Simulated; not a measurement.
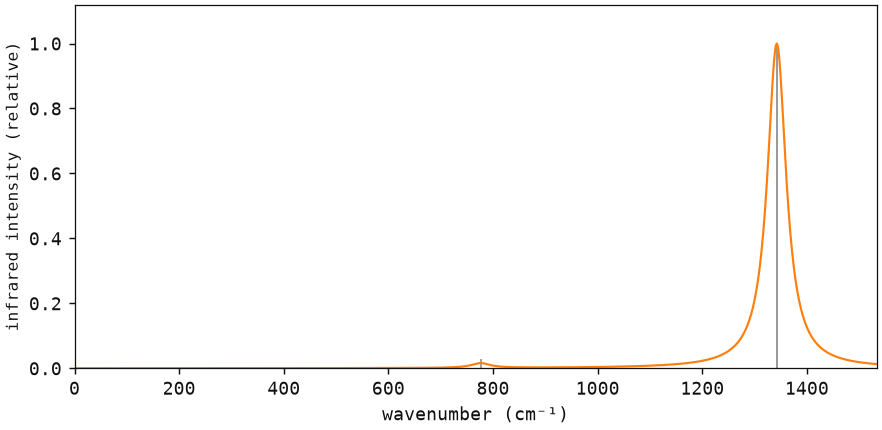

Plotted: infrared spectrum of the zone-centre phonons. Lines are broadened by Lorentzians of 44 cm⁻¹ full width; the spectrum is scaled to its strongest line. These are zero-field (TO) frequencies; inactive modes don't show.

Computed with an electronic-structure code: infrared-active and silent optical phonons at the zone centre of an insulator with atoms at rest in the given cell, intensity summed over the level, zero macroscopic field, imaginary frequencies are negative; PAW. Level: PBE, no spin polarisation.

> For which of these solids was it computed?
A. YOF, R-3m (No. 166), 13.4 Å³/atom
B. HfO₂, Fm-3m (No. 225), 11.0 Å³/atom
C. BN, Fmm2 (No. 42), 11.8 Å³/atom

C, BN: strongest line at 1342.3, highest clear line at 1342.3 cm⁻¹. The others give: HfO₂, strongest line at 216.0, highest clear line at 216.0 cm⁻¹; YOF, strongest line at 391.8, highest clear line at 470.4 cm⁻¹.

For BN, limits of the calculation: symmetry narrowed by fft grid; weakly bound, no dispersion correction.

Cost: 3 timed runs behind this (PBE phonon) took 26 to 65 s of wall time each, on 1 to 2 threads of AMD EPYC 9R45 (Zen 5) or Intel Xeon Platinum 8488C (Sapphire Rapids). The hosts were shared, so the times are rough. The program was a development build.
